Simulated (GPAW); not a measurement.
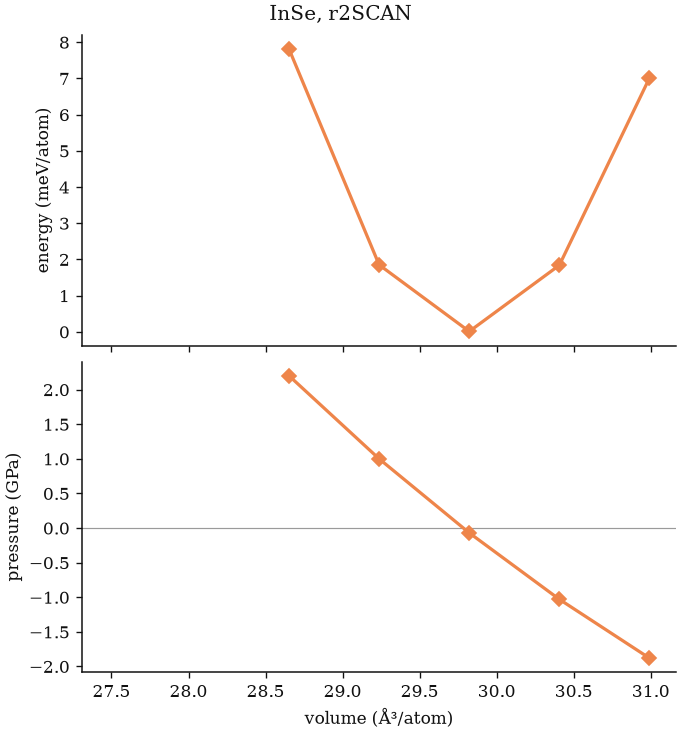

The picture above shows the energy and pressure against volume for InSe, space group R3m (No. 160).

Structure:
```yaml
crystal:
  lattice:
    - [2.00000, 1.15470, 8.44000]
    - [-2.00000, 1.15470, 8.44000]
    - [0.00000, -2.30940, 8.44000]
  atoms:
    - { symbol: In, position: [0.88860, 0.88860, 0.88860] }
    - { symbol: In, position: [0.00000, 0.00000, 0.00000] }
    - { symbol: Se, position: [0.17190, 0.17190, 0.17190] }
    - { symbol: Se, position: [0.38350, 0.38350, 0.38350] }
```

How it was computed, with GPAW 26.7.0: PAW DFT in plane waves, on a grid or in atomic orbitals, no spin polarisation; energies at scaled volumes of the given cell, shape and fractions fixed, counted from the fit's minimum, third-order Birch-Murnaghan fit. Level: r2SCAN.

```tsv
setting	value
k mesh	5×5×5
occupations	Fermi–Dirac
smearing width	0.05 eV
potentials	GPAW PAW data sets (gpaw data 1.2.1)
wave cutoff	600 eV
program settings	basis pw
```

The points at volume 27.48 Å³/atom and 28.07 Å³/atom are left out of the plot. What values does the calculation give there?

```json
{"volume (Å³/atom)": "27.48", "energy (meV/atom)": "34.15", "pressure (GPa)": "5.02"}
{"volume (Å³/atom)": "28.07", "energy (meV/atom)": "18.41", "pressure (GPa)": "3.53"}
```

Note: the fit and the printed pressures may not fully agree, or the minimum may lie near the end of the range; the atomic fractions, and in a volume scan the shape, are frozen while scaling, which makes layered, chain and framework solids too stiff.

Timing: the r2SCAN equation of state behind this (4 atoms in its input) took 14 min on 4 MPI ranks of Intel Xeon 6975P-C (Granite Rapids). The host was shared, so the time is rough.
